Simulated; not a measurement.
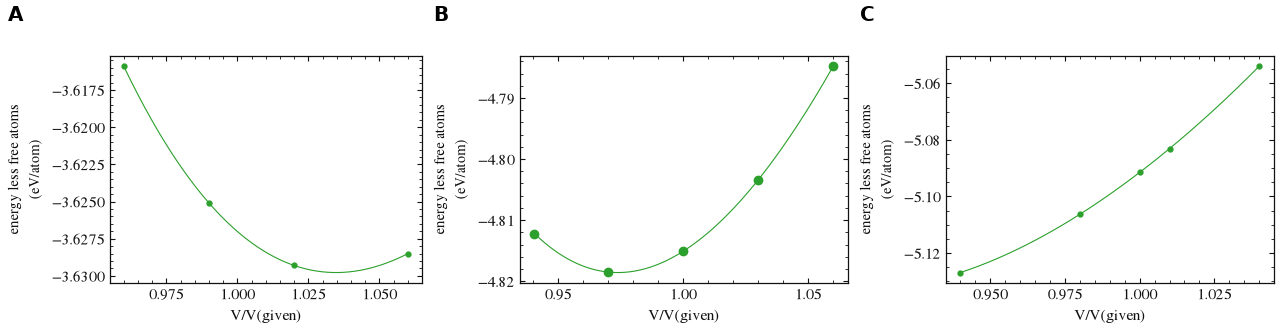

Each panel shows the energy less free atoms against V/V(given) for one of these solids: GaAs, F-43m (No. 216), 22.6 Å³/atom; RbCl, Pm-3m (No. 221), 26.2 Å³/atom; Y, P6_3/mmc (No. 194), 33.2 Å³/atom.

How it was computed, with an electronic-structure code: periodic Kohn-Sham DFT of a crystal at fixed atoms, scaled to the stated factor times the given cell; pressure positive in compression, energy less spherical unpolarised free atoms. Level: LDA.

Which panel belongs to which solid?

Answer. A is RbCl (energy less free atoms from −3.6293 eV/atom to −3.6159 eV/atom); B is GaAs (energy less free atoms from −4.8185 eV/atom to −4.7848 eV/atom, V0 22 Å³/atom, B0 74.1 GPa); C is Y (energy less free atoms from −5.1269 eV/atom to −5.0540 eV/atom).

For GaAs, limits of the calculation: small gap, it may come from the mesh.

For Y, limits of the calculation: the volumes run don't bracket the minimum of the energy, so any equilibrium value is extrapolated; the atomic fractions, and in a volume scan the shape, are frozen while scaling, which makes layered, chain and framework solids too stiff.

Time and hardware: 14 timed runs behind this (inputs of 2 atoms) took 7 to 46 s of wall time each (median 19 s), on one thread of Arm Neoverse V1 or Arm Neoverse V2. Launch command: `dft run input.yaml --threads 1 --pin off --max-ram 3072MiB --backend cpu --events-out ev --progress --plain --runs-dir out`. The hosts were shared, and the program was a development build.
